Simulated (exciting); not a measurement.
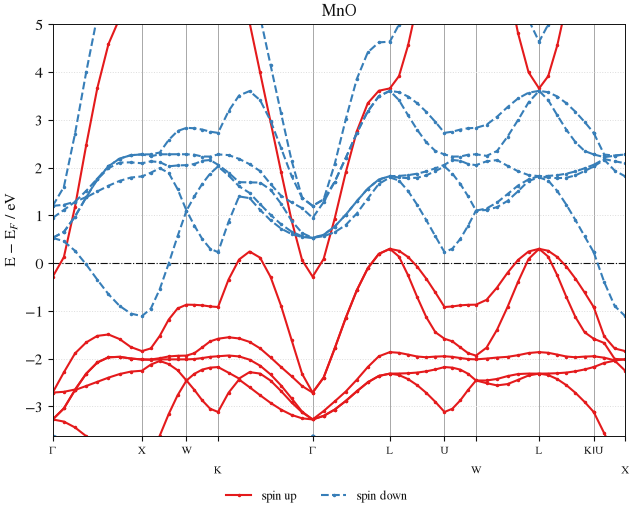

Describe the figure.

Band structure of rocksalt MnO, space group Fm-3m (No. 225), 2 atoms in the primitive cell, volume scaled by a factor 0.96 (cubic a = 4.384 Å). exciting sodium; B86bPBE, all-electron LAPW+lo, shipped species files, valence relativity iora*, collinear spin, ferromagnetic start, no spin-orbit coupling, 7×7×7 k mesh, Fermi-Dirac smearing of 0.14 eV. Energies are counted from the Fermi level. The path has few k points, so lines between them are rough.

A metal: bands cross the Fermi level along this path. At K the nearest levels lie 0.92 eV below and 0.23 eV above the Fermi level.

The run ends ferromagnetic, with 4.61 μB a cell. A cell with one magnetic atom can't hold antiferromagnetic order, which such compounds often take. Semilocal functionals often make such compounds metallic where correlation or magnetic order opens a gap, which also shifts bond lengths. The k mesh is thin for a metal, so its Fermi level is uncertain. Bands are joined in order of energy, so crossings between the computed points show as kinks or gaps.

The B86bPBE band structure behind this (2 atoms in its input) took 1.8 min on one thread of Arm Neoverse V1. The command was `OMP_NUM_THREADS=1 exciting_smp`. The host was shared with other jobs.
